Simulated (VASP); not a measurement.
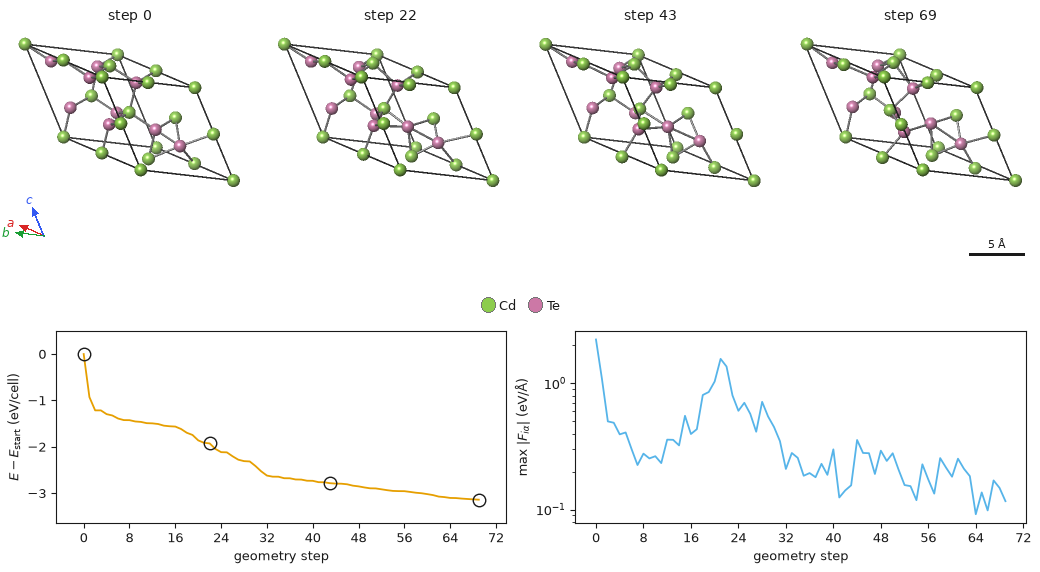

Frames of a relaxation of a defect cell of composition Cd₈Te₉, marked on the history of the run. The picture is a ball-and-stick view of the cell of the calculation, reduced to other axes (origin shifted), seen from a free direction. Lengths and directions refer to the drawn axes.

The run lets the atoms move in a fixed cell.

These are results of Kohn-Sham DFT of a periodic cell, PBE, VASP PAW PBE potentials, recommended (VASP), not measurements.

Input file:
```
  PREC = Normal
  ENCUT = 450
  EDIFF = 1E-6
  ISMEAR = 0
  SIGMA = 0.01
  LREAL = Auto
  LASPH = True
  NELM = 80
  ALGO = Normal
  ISIF = 2
  LWAVE = False
  LCHARG = False
  GGA = PE
  IBRION = 2
  NSW = 70
  EDIFFG = -0.025
  ICORELEVEL = 1
  NELECT = 152.0
  ISYM = 0
```

Command:
```bash
cat potpaw_PBE.64/Cd/POTCAR potpaw_PBE.64/Te/POTCAR > POTCAR
mpirun -np 4 vasp_std > vasp.out
```

Question: What happens along the run?

Answer: The relaxation stopped without meeting its thresholds, so the last structure isn't shown to be converged. A Cd atom moves most: 1.80 Å along [1 3 0]. By element the largest moves are Cd 1.80 Å, Te 1.54 Å. The lattice vectors keep their values. Among the contacts that change: Cd–Te 2.907 → 4.480 Å, Te–Te 4.679 → 3.175 Å, Cd–Te 2.895 → 3.958 Å, Te–Te 3.009 → 3.865 Å. Near contacts open: Cd–Te (2.90 → 3.96 Å). Bond angles that change, for instance: Cd–Te–Te 176.7° → 74.1°, Cd–Te–Cd 91.0° → 133.3°, Cd–Te–Te 56.4° → 92.3°. Over 69 geometry steps the energy falls by 3.138 eV per cell of the calculation. The largest force component goes from 2.2 to 0.12 eV/Å. From step 0 to 22: a Te atom moves most (0.86 Å), energy −1.926 eV per cell of the calculation. From step 22 to 43: a Te atom moves most (0.79 Å), energy −0.857 eV per cell of the calculation. From step 43 to 69: a Cd atom moves most (1.05 Å), energy −0.355 eV per cell of the calculation.

The PBE relaxation behind this (17 atoms in its input) lasted 49 min of wall time on 4 MPI ranks of Intel Xeon 6975P-C (Granite Rapids). The host was shared with other jobs, which can slow a run.
